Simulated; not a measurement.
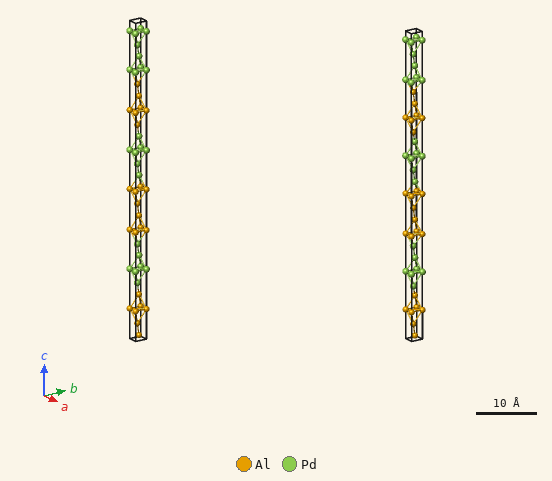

Two geometries of an interface cell of composition AlPd, drawn at one scale. One is the start of a relaxation, the other its converged end. The picture is a ball-and-stick view of the conventional cell (3 times the calculation's cell), seen slightly off an axis. Lengths and directions refer to the drawn axes.

Computed with DFT PBE, scalar-relativistic, plane waves, PAW. Settings: plane-wave cutoff 420 eV; k-point mesh 12 × 12 × 2; occupations gaussian; smearing width 0.1 eV; no spin polarisation; cell relaxed at fixed a, b, gamma; force threshold 0.02 eV/Å; at most 70 steps.

**Which geometry has the lower energy?**

The right one is the relaxed one. Case: coherent stack. The largest moves relative to the cell, 0.22 Å, are those of Pd atoms. Largest moves by element: Pd 0.22 Å, Al 0.07 Å. The volume changes by −3.3 %, with a = b unchanged at 2.857 Å, c 54.638 → 52.846 Å (−3.3 %). Some distances before and after: Al–Pd 2.811 → 2.523 Å, Pd–Pd 2.765 → 2.845 Å, Al–Al 2.857 → 2.823 Å, Pd–Pd 2.765 → 2.799 Å. Over 3 accepted moves (4 points after the start) the energy falls by 0.609 eV per cell of the calculation. Largest force component: 1.6 eV/Å at the start, 0.011 eV/Å at the end. The pressure goes from −3.54 to 0.59 GPa. The SCF was repeated once at an unchanged geometry on a basis and grid sized afresh for the cell, which shifted the energy by 1.7 meV per cell of the calculation at most. Cost: 87 s on 1 thread of Intel(R) Xeon(R) 6975P-C (Granite Rapids), with other jobs on the host, peak memory 0.73 GiB.
